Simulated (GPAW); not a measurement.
# TaN (Fm-3m) in GPAW: notebook

Runs on TaN. Level: PBE. Tasks: single point.

Everything below comes from runs of GPAW 26.7.0. Logs are shortened: lines on timing, memory, paths and dates and some standing lists are left out, and cuts for length are marked. The log counts tension as positive stress, the text compression.

## Step 1: The structure

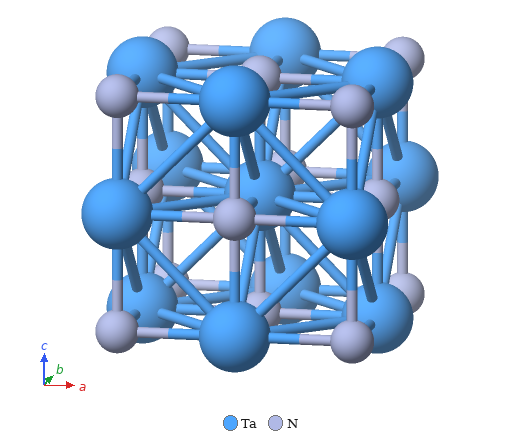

The structure, seen slightly off an axis (tantalum blue, nitrogen light blue).

The cell comes from a database or a generator and needn't be the stable form of this composition.

## Step 2: Single point, PBE

Input file run.py:

```python
from ase import Atoms
from ase.dft.bandgap import bandgap
from ase.io import write
from ase.units import GPa
from gpaw import GPAW, PW

atoms = Atoms(['Ta', 'N'],
              cell=[[0.0, 2.211323, 2.211323],
                    [2.211323, 0.0, 2.211323],
                    [2.211323, 2.211323, 0.0]],
              scaled_positions=[[0.5, 0.5, 0.5],
                                [0.0, 0.0, 0.0]],
              pbc=True)

calc = GPAW(mode=PW(800),
            xc='PBE',
            kpts={'size': (10, 10, 10), 'gamma': True},
            occupations={'name': 'methfessel-paxton', 'order': 0, 'width': 0.026000000000000002},
            nbands=19,
            convergence={'density': 1e-05, 'energy': 1e-05},
            maxiter=150,
            txt='gpaw.txt')
atoms.calc = calc
energy = atoms.get_potential_energy()
forces = atoms.get_forces()
stress = atoms.get_stress()
calc.write('gs.gpw')
write('result.traj', atoms)
print(f'Energy: {energy:.6f} eV')
print('Forces (eV/A):')
print(forces.round(4))
print('Stress (GPa):', (stress / GPa).round(3))
print('Fermi level:', round(calc.get_fermi_level(), 4), 'eV')
print(f'Gap: {bandgap(calc)[0]:.4f} eV, direct: {bandgap(calc, direct=True)[0]:.4f} eV')
```

Potentials or basis: GPAW PAW data sets (gpaw-data 1.2.1), pw.

Started as:

```
$ OMP_NUM_THREADS=1 python run.py
```

gpaw.txt:

```text
__  _  _
 | _ |_)|_||  |
 |__||  | ||/\| - 26.7.0

Input parameters:
  mode=PW(ecut=800.0),
  convergence={'density': 1e-05, 'energy': 1e-05},
  kpts=MonkhorstPack(size=(10, 10, 10), gamma=True),
  maxiter=150,
  nbands=19,
  occupations=Occupations(name='methfessel-paxton', order=0, width=0.026000000000000002),
  xc=XC(name='PBE')

Diagonalizing LCAO Hamiltonian
Converting LCAO to pw mode

              Ta

       N

Atoms  # Å, Bohr magnetons
|   | symbol |        x |        y |        z |    initial magnetic moments |
|---|--------|----------|----------|----------|-----------------------------|
| 0 |     Ta | 2.211323 | 2.211323 | 2.211323 | ( 0.0000,  0.0000,  0.0000) |
| 1 |      N | 0.000000 | 0.000000 | 0.000000 | ( 0.0000,  0.0000,  0.0000) |

Unit cell  # Å
| periodic |        x |        y |        z |  lengths |    angles |
|----------|----------|----------|----------|----------|-----------|
|      yes | 0.000000 | 2.211323 | 2.211323 | 3.127283 | 60.000000 |
|      yes | 2.211323 | 0.000000 | 2.211323 | 3.127283 | 60.000000 |
|      yes | 2.211323 | 2.211323 | 0.000000 | 3.127283 | 60.000000 |

Number of symmetries: 48
Symmetry operations  # r_c * U_cc + t_c -> r_c
|    | kind |            matrix            |
|----|------|------------------------------|
|  0 |  σ   |  1, 0, 0,  1, 0,-1,  1,-1, 0 |
|  1 |  C2  |  1, 0, 0,  1,-1, 0,  1, 0,-1 |
|  2 |  E   |  1, 0, 0,  0, 1, 0,  0, 0, 1 |
|  3 |  σ   |  1, 0, 0,  0, 0, 1,  0, 1, 0 |
|  4 |  C4  |  1, 0,-1,  1, 0, 0,  1,-1, 0 |
|  5 |  S6  |  1, 0,-1,  1,-1, 0,  1, 0, 0 |
|  6 |  σ   |  1, 0,-1,  0, 1,-1,  0, 0,-1 |
|  7 |  C3  |  1, 0,-1,  0, 0,-1,  0, 1,-1 |
|  8 |  S6  |  1,-1, 0,  1, 0, 0,  1, 0,-1 |
|  9 |  C4  |  1,-1, 0,  1, 0,-1,  1, 0, 0 |
| 10 |  C3  |  1,-1, 0,  0,-1, 1,  0,-1, 0 |
| 11 |  σ   |  1,-1, 0,  0,-1, 0,  0,-1, 1 |
| 12 |  σ   |  0, 1, 0,  1, 0, 0,  0, 0, 1 |
| 13 |  C4  |  0, 1, 0,  0, 1,-1, -1, 1, 0 |
| 14 |  C3  |  0, 1, 0,  0, 0, 1,  1, 0, 0 |
| 15 |  S6  |  0, 1, 0, -1, 1, 0,  0, 1,-1 |
| 16 |  C2  |  0, 1,-1,  1, 0,-1,  0, 0,-1 |
| 17 |  σ   |  0, 1,-1,  0, 1, 0, -1, 1, 0 |
| 18 |  S4  |  0, 1,-1,  0, 0,-1,  1, 0,-1 |
| 19 |  C4  |  0, 1,-1, -1, 1, 0,  0, 1, 0 |
| 20 |  C3  |  0, 0, 1,  1, 0, 0,  0, 1, 0 |
| 21 |  σ   |  0, 0, 1,  0, 1, 0,  1, 0, 0 |
| 22 |  S6  |  0, 0, 1,  0,-1, 1, -1, 0, 1 |
| 23 |  C4  |  0, 0, 1, -1, 0, 1,  0,-1, 1 |
| 24 |  S4  |  0, 0,-1,  1, 0,-1,  0, 1,-1 |
| 25 |  C3  |  0, 0,-1,  0, 1,-1,  1, 0,-1 |
| 26 |  C2  |  0, 0,-1,  0,-1, 0, -1, 0, 0 |
| 27 |  S6  |  0, 0,-1, -1, 0, 0,  0,-1, 0 |
| 28 |  S4  |  0,-1, 1,  1,-1, 0,  0,-1, 0 |
| 29 |  C4  |  0,-1, 1,  0, 0, 1, -1, 0, 1 |
| 30 |  C2  |  0,-1, 1,  0,-1, 0,  1,-1, 0 |
| 31 |  σ   |  0,-1, 1, -1, 0, 1,  0, 0, 1 |
| 32 |  C3  |  0,-1, 0,  1,-1, 0,  0,-1, 1 |
| 33 |  S6  |  0,-1, 0,  0, 0,-1, -1, 0, 0 |
| 34 |  S4  |  0,-1, 0,  0,-1, 1,  1,-1, 0 |
| 35 |  C2  |  0,-1, 0, -1, 0, 0,  0, 0,-1 |
| 36 |  C2  | -1, 1, 0,  0, 1, 0,  0, 1,-1 |
| 37 |  S6  | -1, 1, 0,  0, 1,-1,  0, 1, 0 |
| 38 |  S4  | -1, 1, 0, -1, 0, 1, -1, 0, 0 |
| 39 |  C3  | -1, 1, 0, -1, 0, 0, -1, 0, 1 |
| 40 |  S6  | -1, 0, 1,  0, 0, 1,  0,-1, 1 |
| 41 |  C2  | -1, 0, 1,  0,-1, 1,  0, 0, 1 |
| 42 |  C3  | -1, 0, 1, -1, 1, 0, -1, 0, 0 |
| 43 |  S4  | -1, 0, 1, -1, 0, 0, -1, 1, 0 |
| 44 |  C2  | -1, 0, 0,  0, 0,-1,  0,-1, 0 |
| 45 |  i   | -1, 0, 0,  0,-1, 0,  0, 0,-1 |
| 46 |  σ   | -1, 0, 0, -1, 1, 0, -1, 0, 1 |
| 47 |  C2  | -1, 0, 0, -1, 0, 1, -1, 1, 0 |

BZ-sampling:
  Number of BZ points: 1000
  Number of IBZ points: 47

  Monkhorst-Pack size: [10, 10, 10]
  Monkhorst-Pack shift: [0.05, 0.05, 0.05]

K-points  # in reciprocal-cell coordinates
|     |                                coordinates |     weight |
|-----|--------------------------------------------|------------|
|   0 | (  0.00000000,   0.00000000,   0.00000000) | 0.00100000 |
|   1 | (  0.10000000,   0.10000000,   0.00000000) | 0.00600000 |
|   2 | (  0.10000000,   0.10000000,   0.10000000) | 0.00800000 |
|   3 | (  0.20000000,   0.10000000,   0.10000000) | 0.01200000 |
|   4 | (  0.20000000,   0.20000000,   0.00000000) | 0.00600000 |
|   5 | (  0.20000000,   0.20000000,   0.10000000) | 0.02400000 |
|   6 | (  0.20000000,   0.20000000,   0.20000000) | 0.00800000 |
|   7 | (  0.30000000,   0.20000000,   0.10000000) | 0.02400000 |
|   8 | (  0.30000000,   0.20000000,   0.20000000) | 0.02400000 |
|   9 | (  0.30000000,   0.30000000,   0.00000000) | 0.00600000 |
| ... |                                            |            |
|  46 | (  0.50000000,   0.50000000,   0.50000000) | 0.00400000 |

Plane wave coefficients: 1139
Cutoff: 800.0 eV

Spin-components: 1 (collinear spins)
Bands:           19
Projectors:      11
Spin-degeneracy: 2
Datatype:        complex128

Parallelization:
  kpt:    1
  domain: 1
  band:   1

Density:
  Valence electrons: 18.0
  Components: 1
  Grid points: [21 21 21]
  Charge: 0.0  # |e|

Potential:
  Grid points: [21 21 21]

species:
  Ta:
    name:    Tantalum
    Z:       73.0
    valence: 13
    core:    60
    charge:  0.0  # [|e|]
    compensation charges:
      type: gauss
      rc: 0.42  # [Å]
      lmax: 2
    cutoffs:
      filter: 2.36  # [Å]
      core: 3.45  # [Å]
    projectors
    | kind |    occ | energy [eV] | rcut [Å] |
    |------|--------|-------------|----------|
    |   5s |  2.000 |     -72.790 |    1.365 |
    |   6s |  2.000 |      -5.429 |    1.365 |
    |   5p |  6.000 |     -39.427 |    1.349 |
    |   6p |  0.000 |      -1.396 |    1.349 |
    |   5d |  3.000 |      -3.603 |    1.307 |
    |    d |        |      23.609 |    1.307 |

    Using partial waves for Ta as LCAO basis

  N:
    name:    Nitrogen
    Z:       7.0
    valence: 5
    core:    2
    charge:  0.0  # [|e|]
    compensation charges:
      type: gauss
      rc: 0.18  # [Å]
      lmax: 2
    cutoffs:
      filter: 1.11  # [Å]
      core: 0.96  # [Å]
    projectors
    | kind |    occ | energy [eV] | rcut [Å] |
    |------|--------|-------------|----------|
    |   2s |  2.000 |     -18.583 |    0.603 |
    |   2p |  3.000 |      -7.089 |    0.529 |
    |    s |        |       8.629 |    0.603 |
    |    p |        |      20.123 |    0.529 |
    |    d |        |       0.000 |    0.577 |

    Using partial waves for N as LCAO basis

Reference energy: -425654.162905  # eV

eigensolver:
  PPCG
  Converge bands: occupied
  niter=2

density mixing:
  MSR1-Mixer
  Pratt-step length: 0.05
  Maximum mixing coefficient: 0.75
  Old densities: 10
  SVD Regularization: 0.005
  Good broyden scale: 1.0
  Trust region scale: 1.0
  Backstep threshold: 4.0
  History deletion threshold: 6.0
  Fourier metric: weight=20.0, sigma=0.015

occupation numbers:
  Methfessel-Paxton:
    width: 0.0260  # eV
    order: 0

poisson solver:
  ecut: 6400.0  # eV

xc functional:
  name: PBE with 2 nearest neighbor stencil

convergence criteria:
- Maximum integral of absolute [dens]ity change: 1e-05 electrons / valence electron
- Maximum [total energy] change in last 3 cyles: 1e-05 eV / valence electron
- Maximum integral of absolute [eigenst]ate change: 4e-08 eV^2 / valence electron
maximum number of iterations: 150

SCF iterations
|iter     | |      energy | eigst |  dens |
|---------|-|-------------|-------|-------|
|iter:   1| |  -21.705724 | +0.24 |       |
|iter:   2| |  -21.182182 | -2.45 | -0.95 |
|iter:   3| |  -19.984529 | -1.55 | -1.01 |
|iter:   4| |  -19.991521 | -3.26 | -1.70 |
|iter:   5| |  -19.998901 | -3.42 | -1.91 |
|iter:   6| |  -19.998859 | -5.27 | -2.97 |
|iter:   7| |  -19.998867c| -6.92 | -3.63 |
|iter:   8| |  -19.998867c| -7.46c| -4.16 |
|iter:   9| |  -19.998867c| -8.81c| -5.25c|

Converged in 9 steps
Energy contributions relative to reference atoms: (reference = -425654.162905)

Energy contributions:
  Kinetic:          14.927492
  Coulomb:         -15.783426
  Zero:             -0.063877
  External:          0.000000
  Xc:              -19.078747
  Entropy:          -0.000618
  Spinorbit:         0.000000
  ----------------------------
  Free energy:     -19.999176
  Extrapolated:    -19.998867

dipole moment: (-10.973153, -10.973153, -10.973153)  # |e|*Ang

Fermi level: 15.313
Eigenvalues  # (at kpt = [0.000, 0.000, 0.000])
| band index |      eig [eV] | occ [0-2] |
|------------|---------------|-----------|
|          0 |       -54.135 |     2.000 |
|        ... |               |           |
|          3 |       -20.581 |     2.000 |
|          4 |        -3.395 |     2.000 |
|          5 |        11.493 |     2.000 |
|          6 |        11.493 |     2.000 |
|          7 |        11.493 |     2.000 |
|          8 |        13.213 |     2.000 |
|          9 |        13.213 |     2.000 |
|         10 |        13.213 |     2.000 |
|         11 |        15.328 |     0.423 |
|         12 |        15.328 |     0.423 |
|         13 |        16.679 |     0.000 |
|         14 |        24.546 |     0.000 |
|         15 |        38.962 |     0.000 |
|         16 |        38.962 |     0.000 |
|         17 |        38.962 |     0.000 |
|         18 |        41.400 |     0.000 |

No gap
No difference between direct/indirect transitions

Forces  # eV/Ang
|        x |        y |        z |
|----------|----------|----------|
|  0.00000 | -0.00000 | -0.00000 |  # Ta   0
| -0.00000 |  0.00000 |  0.00000 |  # N    1

Stress tensor  # eV/Ang^3
|        x |        y |        z |
|----------|----------|----------|
| 0.009878 | 0.000000 | 0.000000 |
| 0.000000 | 0.009878 | 0.000000 |
| 0.000000 | 0.000000 | 0.009878 |

# Writing to gs.gpw (mode='')
```

Wall time 25 s (1 thread of Arm Neoverse V1, shared host); peak memory 0.16 GiB.

What came out:

```
Free energy            : -19.9992 eV
Pressure               : -1.6 GPa
Band gap on the k mesh : none (metal or under the smearing width)
```

Spin-orbit coupling is left out, which matters for the levels of Ta.

[end of part 1 of 2]
